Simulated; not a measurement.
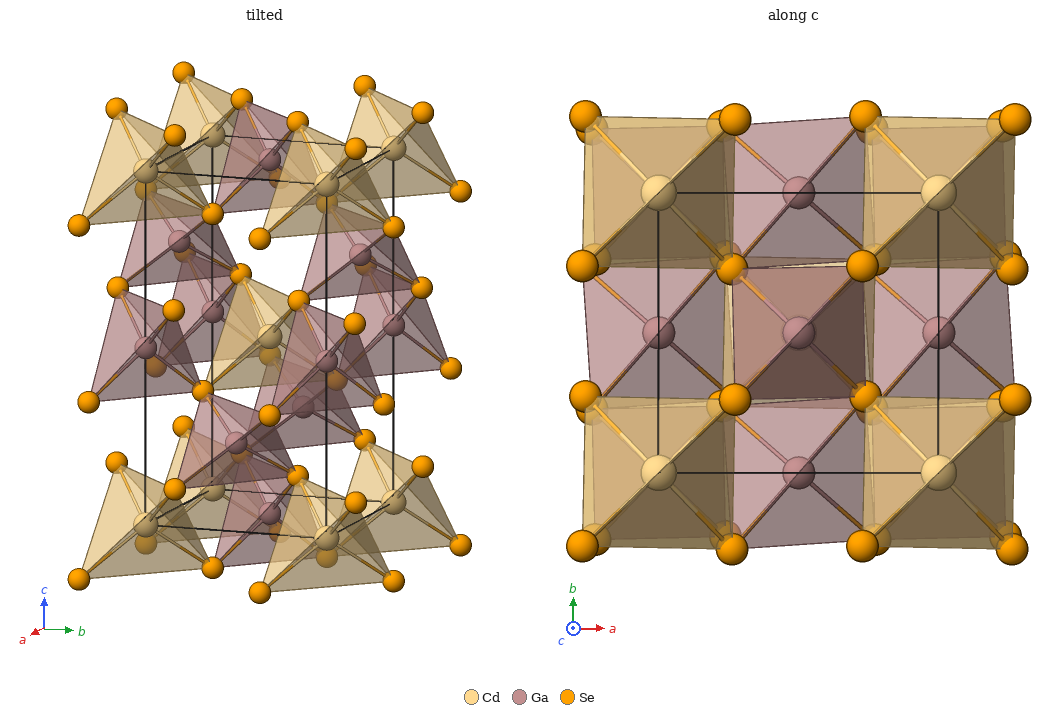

Shown here is a polyhedral view of the crystal, taken slightly off an axis and along the c axis. Thin lines show the conventional unit cell, with boundary atoms drawn in all their periodic places. Some atoms of the next cells are drawn as well. Cell: a = 5.87 Å, b = 5.87 Å, c = 10.98 Å, α = 90.00°, β = 90.00°, γ = 90.00°.

The structure was taken from a structure as deposited in the Crystallography Open Database. Earlier steps of the study may have refined or changed the cell and positions. A calculation with the program used it as input.

In words:

This is CdGa₂Se₄. The atoms follow space group I-4 (No. 82); the Bravais lattice is body-centred tetragonal. The cell holds 14 atoms (2 Cd, 4 Ga, 8 Se), Z = 2. The polyhedra are CdSe4 tetrahedra and GaSe4 tetrahedra; they share corners. The neighbours of Cd are four Se in a tetrahedral arrangement at about 2.7 Å. Each Ga atom is coordinated by four Se in a distorted tetrahedral arrangement at about 2.5 Å. The Se atoms are each bonded to two Ga and one Cd in a trigonal pyramidal arrangement (about 2.5 Å to Ga, 2.7 Å to Cd). The bonds build a three-dimensional framework.

Computational set-up: DFT PBEsol, scalar-relativistic, plane waves, PAW, wavefunction cutoff 420 eV, k-points about 0.19 Å⁻¹ apart, Gaussian smearing of 0.02 eV, no spin polarisation.

What is the electronic character?

A semiconductor at this level, with a gap of 1.24 eV, direct.

What are the atomic charges by Bader's partition?

Cd +0.68 e; Ga +0.94 e; Se -0.64 e.

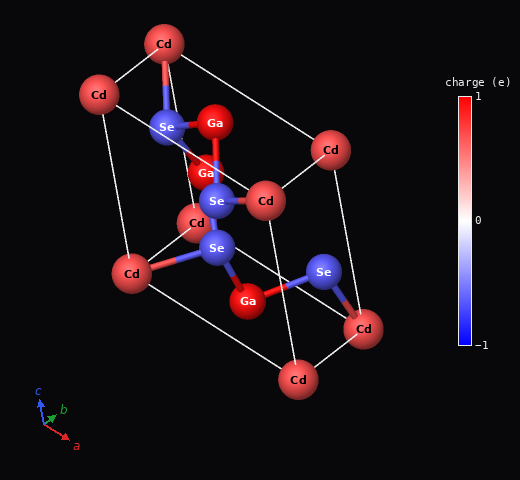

The atoms coloured by those charges. The run's cell of 7 atoms is drawn in a reduced setting, so axes and origin can differ from the first picture.

Does this geometry sit at a stationary point of the energy?

No. The largest force is 0.13 eV/Å, on Se. The pressure is -2.6 GPa, so the cell would contract.

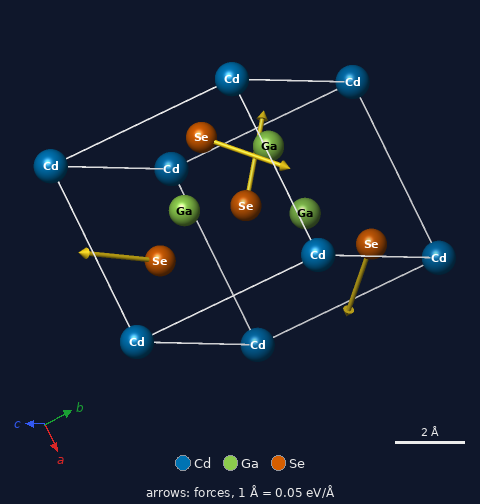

The forces as arrows. The run's cell of 7 atoms is drawn in a reduced setting, so axes and origin can differ from the first picture.

The PBEsol single point behind this (7 atoms in its input) took 5.9 min of wall time on 2 threads of Arm Neoverse V1, with a peak memory of 2 GiB. Command: `dft run input.yaml --threads 2 --pin off --max-ram 5120MiB --backend cpu --events-out ev --progress --plain --runs-dir out`. The host was shared with other jobs. The program was a development build.
